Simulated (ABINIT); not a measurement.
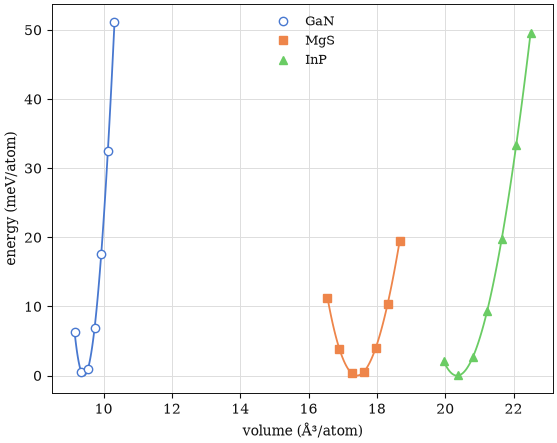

Computed with ABINIT 10.8.3: plane-wave DFT, no spin polarisation; energies at scaled volumes of the given cell, shape and fractions fixed, counted from the fit's minimum, third-order Birch-Murnaghan fit. Level: PBEsol.

```csv
setting,value
occupations,Fermi–Dirac
smearing width,0.05 eV
potentials,JTH PAW PBE v2.0
```

**Figure.** Energy against volume, with one curve for each compound, for GaN, InP and MgS (all in space group Fm-3m (No. 225)).

Settings that differ: GaN: wave cutoff 707 eV, k mesh 11×11×11; MgS: wave cutoff 544 eV, k mesh 9×9×9; InP: wave cutoff 599 eV, k mesh 8×8×8.

The fitted equilibrium volumes, smallest first, are GaN 9.428, MgS 17.416, InP 20.346 Å³/atom. The fitted bulk moduli, smallest first, are MgS 77.8, InP 85.7, GaN 232.8 GPa.

Note: pressures at fixed basis lie under the slope of the energies.

Input of one of the runs behind the figure:
```
# Datasets: one volume each
ndtset 7
getwfk -1
scalecart1 3*0.9795861087
scalecart2 3*0.9864848297
scalecart3 3*0.9932883884
scalecart4 3*1.0000000000
scalecart5 3*1.0066227096
scalecart6 3*1.0131594038
scalecart7 3*1.0196128224

# Pseudopotentials
pp_dirpath "./"
pseudos "S.GGA_PBE-JTH.xml, Mg.GGA_PBE-JTH.xml"

# Structure
acell 3*1.0 Angstrom
rprim
     0.0000000000     2.6016500000     2.6016500000
     2.6016500000     0.0000000000     2.6016500000
     2.6016500000     2.6016500000     0.0000000000
ntypat 2
znucl 16 12
natom 2
typat 1 2
xred
     0.5000000000     0.5000000000     0.5000000000
     0.0000000000     0.0000000000     0.0000000000

# Plane-wave basis
ecut 20.0
pawecutdg 40.0
pawxcdev 0

# k points
kptopt 1
ngkpt 9 9 9
nshiftk 1
shiftk 0.0 0.0 0.0

# Exchange and correlation
ixc -116133

# Bands and occupations
nband 12
occopt 3
tsmear 0.05 eV

# SCF cycle
nstep 100
tolvrs 1.0e-9

# Output
iomode 3
prtwf 1
prtden 0
prteig 0
prtebands 0
enunit 1
```

Command:
```bash
abinit run.abi > log 2>&1
```

Cost: 3 timed runs behind this (PBEsol equation of state; inputs of 2 atoms) took 56 s to 2.1 min of wall time each, on one thread of Arm Neoverse V2 or Intel Xeon 6975P-C (Granite Rapids). The hosts were shared with other jobs.
